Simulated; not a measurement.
Structure data:

```cif
data_structure
_symmetry_space_group_name_H-M 'P 1'
_symmetry_Int_Tables_number 1
_cell_length_a 3.8300
_cell_length_b 3.8300
_cell_length_c 3.8300
_cell_angle_alpha 90.000
_cell_angle_beta 90.000
_cell_angle_gamma 90.000
_cell_volume 56.18
loop_
_atom_site_label
_atom_site_type_symbol
_atom_site_fract_x
_atom_site_fract_y
_atom_site_fract_z
_atom_site_occupancy
Rh1 Rh 0.00000 0.00000 0.00000 1
Rh2 Rh 0.00000 0.50000 0.50000 1
Rh3 Rh 0.50000 0.00000 0.50000 1
Rh4 Rh 0.50000 0.50000 0.00000 1
```

**Summarise the structure in words.**

The element is rhodium. The space group is Fm-3m (No. 225); the lattice is face-centred cubic. Type of structure: face-centred cubic (Cu type). The cell holds four atoms. Each Rh has twelve Rh in a cuboctahedral arrangement at 2.71 Å. The bonds build a three-dimensional framework.

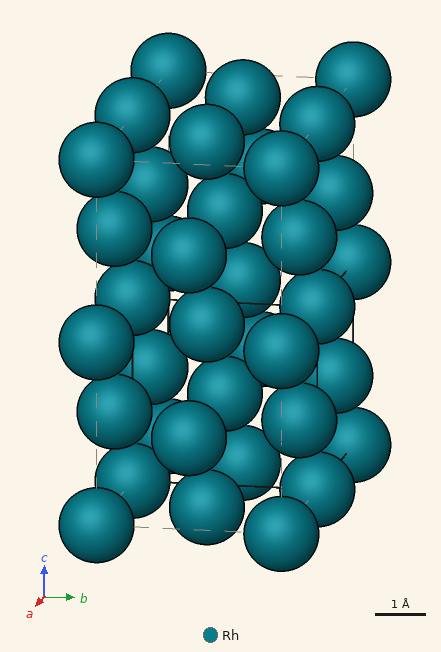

An orthographic spheres-only view of the structure, slightly off an axis. The solid box is one conventional unit cell, and 2×1×2 cells are shown. Colours: rhodium blue.

Provenance: a measured structure from the Crystallography Open Database. Earlier steps of the study may have refined or changed the cell and positions. A calculation with the program used it as input.

A run of the PBE single point behind this took 17 s of wall time on one thread of Intel Xeon Platinum 8259CL (Skylake/Cascade Lake). Launch command: `dft run input.yaml --threads 1 --pin off --max-ram 2560MiB --backend cpu --events-out ev --progress --plain --runs-dir out`. The host was shared, so the time is rough. The program was a development build.
